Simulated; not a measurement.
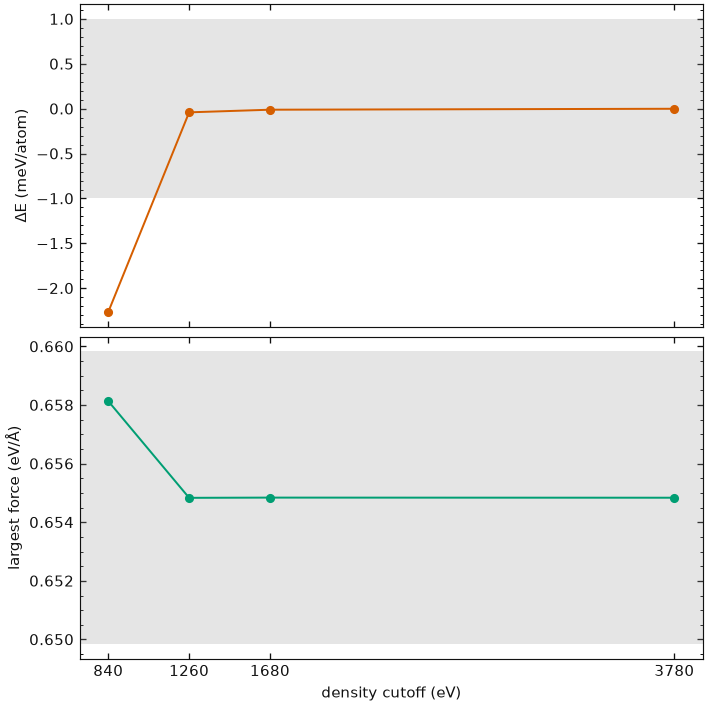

One cell, run at 4 values of the density cutoff.
System: AgBiSe2 (R-3m, 4 atoms in the cell).
Method: DFT PBE, scalar-relativistic, plane waves, PAW; cutoff 420 eV, 12×12×12 k-mesh, Gaussian smearing of 0.01 eV.
ΔE is the free energy less its value at the largest setting, 3780 eV.
Dashed lines or grey bands mark the tolerance: 1 meV/atom and 0.005 eV/Å.
The atoms sit off their equilibrium sites.

### From which setting is the free energy converged to 1 meV/atom?

The free energy is within 1 meV/atom of the largest setting's value from 1260 eV on. It is off by −2.3 meV/atom at 840 eV.

### How does the largest force behave (tolerance 0.005 eV/Å)?

The largest force is within 0.005 eV/Å of the largest setting's value at every setting shown, 840 eV included. The largest deviation is 0.003 eV/Å.

Time and hardware: 4 timed runs behind this (PBE single point; inputs of 4 atoms) needed 15 to 30 s of wall time each, on 2 threads (processor not recorded). The program was a development build.
